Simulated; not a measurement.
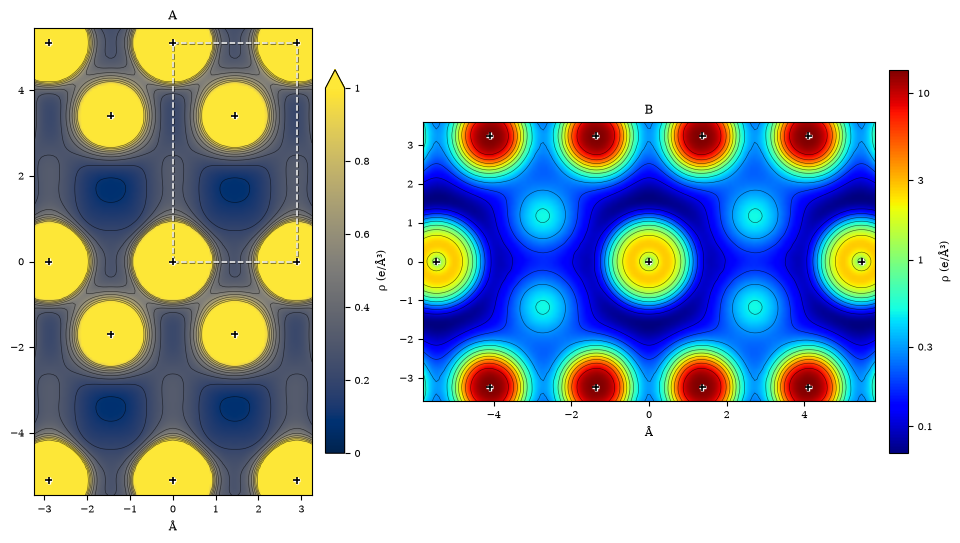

The valence electron density of 2 systems, each on a plane through atoms (crosses mark nuclei in the plane).

Method: DFT r2SCAN, scalar-relativistic, plane waves, PAW.

System 1: SrPd5, the (101̄) plane of the conventional cell. Space group P6/mmm; changed on purpose from its base cell (volume × 1.03, shape and atoms relaxed); computed pressure about −3 GPa in this cell.

```xyz
6
Lattice="5.4728 0.0000 0.0000 -2.7364 4.7396 0.0000 0.0000 0.0000 4.4213" Properties=species:S:1:pos:R:3 pbc="T T T"
Sr    0.0000    0.0000    0.0000
Pd    0.0000    3.1597    0.0000
Pd    2.7364    1.5798    0.0000
Pd    2.7364    0.0000    2.2107
Pd    1.3682    2.3698    2.2107
Pd   -1.3682    2.3698    2.2107
```

System 2: TaN, the (110) plane of the conventional cell. Space group P-6m2; computed pressure about −5 GPa in this cell.

```cif
data_structure
_symmetry_space_group_name_H-M 'P 1'
_symmetry_Int_Tables_number 1
_cell_length_a 2.9502
_cell_length_b 2.9502
_cell_length_c 2.8978
_cell_angle_alpha 90.000
_cell_angle_beta 90.000
_cell_angle_gamma 120.000
_cell_volume 21.84
loop_
_atom_site_label
_atom_site_type_symbol
_atom_site_fract_x
_atom_site_fract_y
_atom_site_fract_z
_atom_site_occupancy
Ta1 Ta 0.33333 0.66667 0.50000 1
N1 N 0.00000 0.00000 0.00000 1
```

Which map belongs to which system?

Answer. Panel A is system 2, TaN: the plane holds Ta and N. Ta–N (2.24 Å): ρ at the midpoint is about 0.52 e/Å³. Panel B is system 1, SrPd5: the plane holds Sr and Pd. Pd–Pd (2.74 Å): ρ is about 0.3 e/Å³ halfway.

Wall time of the runs: r2SCAN single point (2 atoms), 62 s; r2SCAN fixed-volume relaxation (6 atoms), 2.9 min. They ran on one thread of Arm Neoverse V2. Launch command: `dft run input.yaml --threads 1 --pin off --max-ram 2560MiB --backend cpu --events-out ev --progress --plain --runs-dir out`. Each time covers all that its run computed. The hosts were shared, and the program was a development build.
